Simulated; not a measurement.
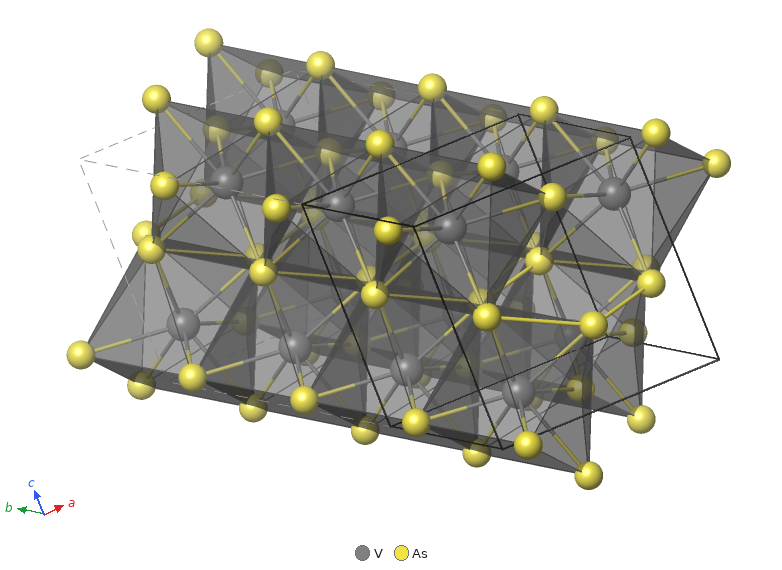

This polyhedral model is shown from a general direction. A 1×3×1 array of cells is drawn; the conventional unit cell has the solid edges. Some neighbours outside the box are added.

The bonds drawn are As–As up to 2.76 Å, As–V up to 3.20 Å (cut-off distances).

The composition is VAs$_{2}$.

> What is V bonded to?

Eight As. Some metal-metal contacts may not be counted.

> What kind of network do the bonds form?

The bonds build a three-dimensional framework.

Origin of the cell: a structure listed in the Materials Project, with elements exchanged, so it need not be a known form of the compound. The geometry was optimised with the program, DFT PBEsol, scalar-relativistic, plane waves, PAW.

The PBEsol cell relaxation behind this (6 atoms in its input) took 98 s on 2 threads of Arm Neoverse V2, with a peak memory of 1 GiB. The host was shared with other jobs. The program was a development build.
